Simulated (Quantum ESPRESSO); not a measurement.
Band-structure run of ZrO$_{2}$ (part 1 of 2)

ZrO$_{2}$ (Fm-3m, 3 atoms in the cell), computed with Kohn-Sham DFT of a periodic cell, AM05, spin-orbit coupling, PseudoDojo 0.4 FR PBE standard, no spin polarisation (Quantum ESPRESSO 7.5).

The structure derives from a Materials Project entry.

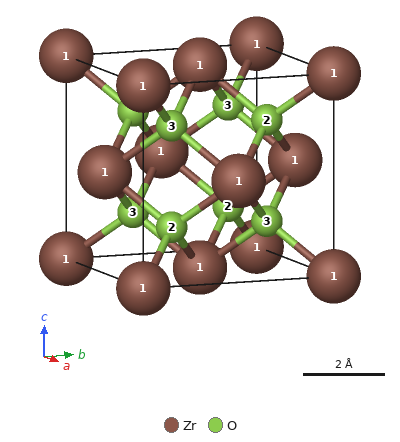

**Figure 1.** The structure as given in the input (ball-and-stick view of the cell 4 times as large as that of the calculation, set on its symmetry axes, seen slightly off an axis; atoms are numbered from 1 in the order of the input). Near neighbours in the crystal (not all of them lie inside the picture): Zr has 8 O at 2.20 Å; O has 4 Zr at 2.20 Å.

## Summary

| quantity | value |
| --- | --- |
| outcome | converged |
| space group (tolerance 0.01 Å) | Fm-3m (225) |
| electrons treated | 24 |
| free energy | −2275.4113 eV |
| Fermi energy | 13.991 eV |
| gap on the k-point mesh | 3.34 eV |
| gap on the band path | 3.29 eV |
| pressure | −3.34 GPa |
| largest force (length of the vector) | under 0.001 eV/Å |
| hardware | 1 thread of Arm Neoverse V1, 24 GiB of memory available, shared host |
| wall time | 4.3 min |
| peak memory | 0.25 GiB |

## Notes

The record of the run, not the program, notes: potentials made for another functional. Points of doubt noted for this run: potentials made for another functional.

## Input
```
&CONTROL
  calculation = 'scf'
  prefix = 'pwscf'
  outdir = './tmp'
  pseudo_dir = './pseudo'
  tprnfor = .true.
  tstress = .true.
  disk_io = 'low'
/
&SYSTEM
  ibrav = 0
  A = 3.59927634
  nat = 3
  ntyp = 2
  ecutwfc = 84
  nbnd = 38
  input_dft = 'XC-000I-000I-120L-135L-000I-000I'
  occupations = 'smearing'
  smearing = 'fd'
  degauss = 0.00367493
  noncolin = .true.
  lspinorb = .true.
/
&ELECTRONS
  conv_thr = 6d-10
  electron_maxstep = 120
  mixing_beta = 0.5
/
ATOMIC_SPECIES
Zr    91.2240 Zr.upf
O     15.9990 O.upf
CELL_PARAMETERS alat
   0.0000000000    0.7071067807    0.7071067807
   0.7071067807    0.0000000000    0.7071067807
   0.7071067807    0.7071067807    0.0000000000
ATOMIC_POSITIONS alat
Zr     0.0000000000    0.0000000000    0.0000000000
O      1.0606601711    1.0606601711    1.0606601711
O      0.3535533904    0.3535533904    0.3535533904
K_POINTS automatic
9 9 9 0 0 0
```

## File bands.in
```
&CONTROL
  calculation = 'bands'
  prefix = 'pwscf'
  outdir = './tmp'
  pseudo_dir = './pseudo'
  disk_io = 'low'
  verbosity = 'high'
/
&SYSTEM
  ibrav = 0
  A = 3.59927634
  nat = 3
  ntyp = 2
  ecutwfc = 84
  nbnd = 38
  input_dft = 'XC-000I-000I-120L-135L-000I-000I'
  occupations = 'smearing'
  smearing = 'fd'
  degauss = 0.00367493
  noncolin = .true.
  lspinorb = .true.
/
&ELECTRONS
  conv_thr = 1d-08
  electron_maxstep = 120
  mixing_beta = 0.5
  diago_full_acc = .true.
/
ATOMIC_SPECIES
Zr    91.2240 Zr.upf
O     15.9990 O.upf
CELL_PARAMETERS alat
   0.0000000000    0.7071067807    0.7071067807
   0.7071067807    0.0000000000    0.7071067807
   0.7071067807    0.7071067807    0.0000000000
ATOMIC_POSITIONS alat
Zr     0.0000000000    0.0000000000    0.0000000000
O      1.0606601711    1.0606601711    1.0606601711
O      0.3535533904    0.3535533904    0.3535533904
K_POINTS crystal
60
 0.0000000000  0.0000000000  0.0000000000 1
 0.0625000000  0.0000000000  0.0625000000 1
 0.1250000000  0.0000000000  0.1250000000 1
 0.1875000000  0.0000000000  0.1875000000 1
 0.2500000000  0.0000000000  0.2500000000 1
 0.3125000000  0.0000000000  0.3125000000 1
 0.3750000000  0.0000000000  0.3750000000 1
 0.4375000000  0.0000000000  0.4375000000 1
 0.5000000000  0.0000000000  0.5000000000 1
 0.5000000000  0.0625000000  0.5625000000 1
 0.5000000000  0.1250000000  0.6250000000 1
 0.5000000000  0.1875000000  0.6875000000 1
 0.5000000000  0.2500000000  0.7500000000 1
 0.4375000000  0.3125000000  0.7500000000 1
 0.3750000000  0.3750000000  0.7500000000 1
 0.3375000000  0.3375000000  0.6750000000 1
 0.3000000000  0.3000000000  0.6000000000 1
 0.2625000000  0.2625000000  0.5250000000 1
 0.2250000000  0.2250000000  0.4500000000 1
 0.1875000000  0.1875000000  0.3750000000 1
 0.1500000000  0.1500000000  0.3000000000 1
 0.1125000000  0.1125000000  0.2250000000 1
 0.0750000000  0.0750000000  0.1500000000 1
 0.0375000000  0.0375000000  0.0750000000 1
 0.0000000000  0.0000000000  0.0000000000 1
 0.0625000000  0.0625000000  0.0625000000 1
 0.1250000000  0.1250000000  0.1250000000 1
 0.1875000000  0.1875000000  0.1875000000 1
 0.2500000000  0.2500000000  0.2500000000 1
 0.3125000000  0.3125000000  0.3125000000 1
 0.3750000000  0.3750000000  0.3750000000 1
 0.4375000000  0.4375000000  0.4375000000 1
 0.5000000000  0.5000000000  0.5000000000 1
 0.5250000000  0.4500000000  0.5250000000 1
 0.5500000000  0.4000000000  0.5500000000 1
 0.5750000000  0.3500000000  0.5750000000 1
 0.6000000000  0.3000000000  0.6000000000 1
 0.6250000000  0.2500000000  0.6250000000 1
 0.5833333333  0.2500000000  0.6666666667 1
 0.5416666667  0.2500000000  0.7083333333 1
 0.5000000000  0.2500000000  0.7500000000 1
 0.5000000000  0.2857142857  0.7142857143 1
 0.5000000000  0.3214285714  0.6785714286 1
 0.5000000000  0.3571428571  0.6428571429 1
 0.5000000000  0.3928571429  0.6071428571 1
 0.5000000000  0.4285714286  0.5714285714 1
 0.5000000000  0.4642857143  0.5357142857 1
 0.5000000000  0.5000000000  0.5000000000 1
 0.4821428571  0.4821428571  0.5357142857 1
 0.4642857143  0.4642857143  0.5714285714 1
 0.4464285714  0.4464285714  0.6071428571 1
 0.4285714286  0.4285714286  0.6428571429 1
 0.4107142857  0.4107142857  0.6785714286 1
 0.3928571429  0.3928571429  0.7142857143 1
 0.3750000000  0.3750000000  0.7500000000 1
 0.6250000000  0.2500000000  0.6250000000 1
 0.5937500000  0.1875000000  0.5937500000 1
 0.5625000000  0.1250000000  0.5625000000 1
 0.5312500000  0.0625000000  0.5312500000 1
 0.5000000000  0.0000000000  0.5000000000 1
```

Launch command:
```bash
OMP_NUM_THREADS=1 pw.x -in pw.in > pw.out
OMP_NUM_THREADS=1 pw.x -in bands.in > bands.out
```

## What the program printed
```
This program is part of the open-source Quantum ESPRESSO suite
     for quantum simulation of materials; please cite
         "P. Giannozzi et al., J. Phys.:Condens. Matter 21 395502 (2009);
         "P. Giannozzi et al., J. Phys.:Condens. Matter 29 465901 (2017);
         "P. Giannozzi et al., J. Chem. Phys. 152 154105 (2020);
          URL
     in publications or presentations arising from this work. More details at

     IMPORTANT: XC functional enforced from input :
     Exchange-correlation= XC-000I-000I-120L-135L-000I-000I
                           (   0   0 120 135   0   0   0)
     Any further DFT definition will be discarded
     Please, verify this is what you really want

     Message from routine setup:
     using ibrav=0 with symmetry is DISCOURAGED, use correct ibrav instead

     G-vector sticks info
     --------------------
     sticks:   dense  smooth     PW     G-vecs:    dense   smooth      PW
     Sum        1069    1069    313                23169    23169    3719

     Using Slab Decomposition

     bravais-lattice index     =            0
     lattice parameter (alat)  =       6.8016  a.u.
     unit-cell volume          =     222.4985 (a.u.)^3
     number of atoms/cell      =            3
     number of atomic types    =            2
     number of electrons       =        24.00
     number of Kohn-Sham states=           38
     kinetic-energy cutoff     =      84.0000  Ry
     charge density cutoff     =     336.0000  Ry
     scf convergence threshold =      6.0E-10
     mixing beta               =       0.5000
     number of iterations used =            8  plain     mixing
     Exchange-correlation= XC-000I-000I-120L-135L-000I-000I
                           (   0   0 120 135   0   0   0)
     Non magnetic calculation with spin-orbit

     celldm(1)=   6.801647  celldm(2)=   0.000000  celldm(3)=   0.000000
     celldm(4)=   0.000000  celldm(5)=   0.000000  celldm(6)=   0.000000

     crystal axes: (cart. coord. in units of alat)
               a(1) = (   0.000000   0.707107   0.707107 )
               a(2) = (   0.707107   0.000000   0.707107 )
               a(3) = (   0.707107   0.707107   0.000000 )

     reciprocal axes: (cart. coord. in units 2 pi/alat)
               b(1) = ( -0.707107  0.707107  0.707107 )
               b(2) = (  0.707107 -0.707107  0.707107 )
               b(3) = (  0.707107  0.707107 -0.707107 )

     PseudoPot. # 1 for Zr read from file:
     Zr.upf
     Pseudo is Norm-conserving + core correction, Zval = 12.0
     Generated using ONCVPSP code by D. R. Hamann
     Using radial grid of 1622 points, 10 beta functions with:
                l(1) =   0
                l(2) =   0
                l(3) =   1
                l(4) =   1
                l(5) =   1
                l(6) =   1
                l(7) =   2
                l(8) =   2
                l(9) =   2
               l(10) =   2

     PseudoPot. # 2 for O  read from file:
     O.upf
     Pseudo is Norm-conserving + core correction, Zval =  6.0
     Generated using ONCVPSP code by D. R. Hamann
     Using radial grid of  936 points,  8 beta functions with:
                l(1) =   0
                l(2) =   0
                l(3) =   1
                l(4) =   1
                l(5) =   1
                l(6) =   1
                l(7) =   2
                l(8) =   2

     atomic species   valence    mass     pseudopotential
     Zr               12.00    91.22400     Zr( 1.00)
     O                 6.00    15.99900     O ( 1.00)

     48 Sym. Ops., with inversion, found

   Cartesian axes

     site n.     atom                  positions (alat units)
         1        Zr     tau(   1) = (   0.0000000   0.0000000   0.0000000  )
         2        O      tau(   2) = (   1.0606602   1.0606602   1.0606602  )
         3        O      tau(   3) = (   0.3535534   0.3535534   0.3535534  )

     number of k points=    35  Fermi-Dirac smearing, width (Ry)=  0.0037
                       cart. coord. in units 2pi/alat
        k(    1) = (   0.0000000   0.0000000   0.0000000), wk =   0.0013717
        k(    2) = (   0.0785674   0.0785674  -0.0785674), wk =   0.0109739
        k(    3) = (   0.1571348   0.1571348  -0.1571348), wk =   0.0109739
        k(    4) = (   0.2357023   0.2357023  -0.2357023), wk =   0.0109739
        k(    5) = (   0.3142697   0.3142697  -0.3142697), wk =   0.0109739
        k(    6) = (   0.1571348  -0.0000000   0.0000000), wk =   0.0082305
        k(    7) = (   0.2357023   0.0785674  -0.0785674), wk =   0.0329218
        k(    8) = (   0.3142697   0.1571348  -0.1571348), wk =   0.0329218
        k(    9) = (   0.3928371   0.2357023  -0.2357023), wk =   0.0329218
        k(   10) = (  -0.2357023  -0.3928371   0.3928371), wk =   0.0329218
        k(   11) = (  -0.1571348  -0.3142697   0.3142697), wk =   0.0329218
        k(   12) = (  -0.0785674  -0.2357023   0.2357023), wk =   0.0329218
        k(   13) = (  -0.0000000  -0.1571348   0.1571348), wk =   0.0164609
        k(   14) = (   0.3142697  -0.0000000   0.0000000), wk =   0.0082305
        k(   15) = (   0.3928371   0.0785674  -0.0785674), wk =   0.0329218
        k(   16) = (   0.4714045   0.1571348  -0.1571348), wk =   0.0329218
        k(   17) = (  -0.1571348  -0.4714045   0.4714045), wk =   0.0329218
        k(   18) = (  -0.0785674  -0.3928371   0.3928371), wk =   0.0329218
        k(   19) = (   0.0000000  -0.3142697   0.3142697), wk =   0.0164609
        k(   20) = (   0.4714045   0.0000000  -0.0000000), wk =   0.0082305
        k(   21) = (   0.5499719   0.0785674  -0.0785674), wk =   0.0329218
        k(   22) = (  -0.0785674  -0.5499719   0.5499719), wk =   0.0329218
        k(   23) = (  -0.0000000  -0.4714045   0.4714045), wk =   0.0164609
        k(   24) = (   0.6285394  -0.0000000   0.0000000), wk =   0.0082305
        k(   25) = (   0.0000000  -0.6285394   0.6285394), wk =   0.0164609
        k(   26) = (   0.3142697   0.1571348  -0.0000000), wk =   0.0329218
        k(   27) = (   0.3928371   0.2357023  -0.0785674), wk =   0.0658436
        k(   28) = (  -0.2357023  -0.3928371   0.5499719), wk =   0.0658436
        k(   29) = (   0.4714045   0.1571348   0.0000000), wk =   0.0329218
        k(   30) = (  -0.1571348  -0.4714045   0.6285394), wk =   0.0658436
        k(   31) = (  -0.0785674  -0.3928371   0.5499719), wk =   0.0658436
        k(   32) = (   0.0000000  -0.3142697   0.4714045), wk =   0.0329218
        k(   33) = (  -0.0785674  -0.5499719   0.7071068), wk =   0.0329218
        k(   34) = (  -0.0000000  -0.4714045   0.6285394), wk =   0.0329218
        k(   35) = (  -0.0785674  -0.3928371   0.7071068), wk =   0.0329218

     Dense  grid:    23169 G-vectors     FFT dimensions: (  40,  40,  40)

     WARNING: libxc functional with ID  120 depends
      on external parameters: check the user_guide of
      QE if you need to modify them or to check their
      default values.

     WARNING: libxc functional with ID  135 depends
      on external parameters: check the user_guide of
      QE if you need to modify them or to check their
      default values.

     Initial potential from superposition of free atoms

     starting charge      23.9976, renormalised to      24.0000
     Starting wfcs are   36 randomized atomic wfcs +    2 random wfcs

     Self-consistent Calculation

     iteration #  1     ecut=    84.00 Ry     beta= 0.50
     Davidson diagonalization with overlap
     ethr =  1.00E-02,  avg # of iterations =  4.7

     total energy              =    -166.89913172 Ry
     estimated scf accuracy    <       0.97529338 Ry

     iteration #  2     ecut=    84.00 Ry     beta= 0.50
     Davidson diagonalization with overlap
     ethr =  4.06E-03,  avg # of iterations =  2.0

     total energy              =    -167.15672265 Ry
     estimated scf accuracy    <       0.40030737 Ry

     iteration #  3     ecut=    84.00 Ry     beta= 0.50
     Davidson diagonalization with overlap
     ethr =  1.67E-03,  avg # of iterations =  1.8

     total energy              =    -167.23664086 Ry
     estimated scf accuracy    <       0.01280184 Ry

     iteration #  4     ecut=    84.00 Ry     beta= 0.50
     Davidson diagonalization with overlap
     ethr =  5.33E-05,  avg # of iterations =  2.5

     total energy              =    -167.23952376 Ry
     estimated scf accuracy    <       0.00245331 Ry

     iteration #  5     ecut=    84.00 Ry     beta= 0.50
     Davidson diagonalization with overlap
     ethr =  1.02E-05,  avg # of iterations =  2.1

     total energy              =    -167.23957346 Ry
     estimated scf accuracy    <       0.00029618 Ry

     iteration #  6     ecut=    84.00 Ry     beta= 0.50
     Davidson diagonalization with overlap
     ethr =  1.23E-06,  avg # of iterations =  2.6

     total energy              =    -167.23965525 Ry
     estimated scf accuracy    <       0.00000866 Ry

     iteration #  7     ecut=    84.00 Ry     beta= 0.50
     Davidson diagonalization with overlap
     ethr =  3.61E-08,  avg # of iterations =  2.1

     total energy              =    -167.23962622 Ry
     estimated scf accuracy    <       0.00009778 Ry

     iteration #  8     ecut=    84.00 Ry     beta= 0.50
     Davidson diagonalization with overlap
     ethr =  3.61E-08,  avg # of iterations =  2.0

     total energy              =    -167.23964225 Ry
     estimated scf accuracy    <       0.00000016 Ry

     iteration #  9     ecut=    84.00 Ry     beta= 0.50
     Davidson diagonalization with overlap
     ethr =  6.74E-10,  avg # of iterations =  2.0

     total energy              =    -167.23964229 Ry
     estimated scf accuracy    <       0.00000003 Ry

     iteration # 10     ecut=    84.00 Ry     beta= 0.50
     Davidson diagonalization with overlap
     ethr =  1.20E-10,  avg # of iterations =  1.7

     total energy              =    -167.23964227 Ry
     estimated scf accuracy    <       0.00000004 Ry

     iteration # 11     ecut=    84.00 Ry     beta= 0.50
     Davidson diagonalization with overlap
     ethr =  1.20E-10,  avg # of iterations =  2.0

     End of self-consistent calculation

          k = 0.0000 0.0000 0.0000 (  2891 PWs)   bands (ev):

   -35.7022 -35.7022 -14.8080 -14.8080 -13.0358 -13.0358 -13.0358 -13.0358
    -5.9652  -5.9652  -3.3636  -3.3636   6.8858   6.8858   6.8891   6.8891
     6.8891   6.8891  11.5913  11.5913  11.6635  11.6635  11.6635  11.6635
    15.4684  15.4684  15.4684  15.4684  18.6926  18.6926  21.5411  21.5411
    21.5411  21.5411  21.6319  21.6319  26.2635  26.2635

          k = 0.0786 0.0786-0.0786 (  2848 PWs)   bands (ev):

   -35.6966 -35.6966 -14.8383 -14.8383 -13.1071 -13.1071 -13.0450 -13.0450
    -5.7861  -5.7861  -3.4929  -3.4929   7.0076   7.0076   7.0107   7.0107
     7.2290   7.2290  11.3220  11.3220  11.3986  11.3986  11.4301  11.4301
    15.7052  15.7052  15.7148  15.7148  19.0902  19.0902  21.1194  21.1194
    21.3537  21.3537  21.4225  21.4225  26.1812  26.1812

          k = 0.1571 0.1571-0.1571 (  2884 PWs)   bands (ev):

   -35.6823 -35.6823 -14.9187 -14.9187 -13.2696 -13.2696 -13.0682 -13.0682
    -5.3704  -5.3704  -3.7539  -3.7539   7.3186   7.3186   7.3223   7.3223
     8.0740   8.0740  10.6903  10.6903  10.9344  10.9344  10.9851  10.9851
    16.0997  16.0997  16.1316  16.1316  19.1583  19.1583  20.9600  20.9600
    21.0165  21.0165  21.0707  21.0707  25.5877  25.5877

          k = 0.2357 0.2357-0.2357 (  2899 PWs)   bands (ev):

   -35.6660 -35.6660 -15.0164 -15.0164 -13.4271 -13.4271 -13.0943 -13.0943
    -5.0446  -5.0446  -3.8563  -3.8563   7.6704   7.6704   7.6709   7.6709
     8.9964   8.9964  10.0804  10.0804  10.5988  10.5988  10.6681  10.6681
    16.2275  16.2275  16.2803  16.2803  18.4738  18.4738  20.6769  20.6769
    20.7709  20.7709  21.5910  21.5910  25.3457  25.3457
```
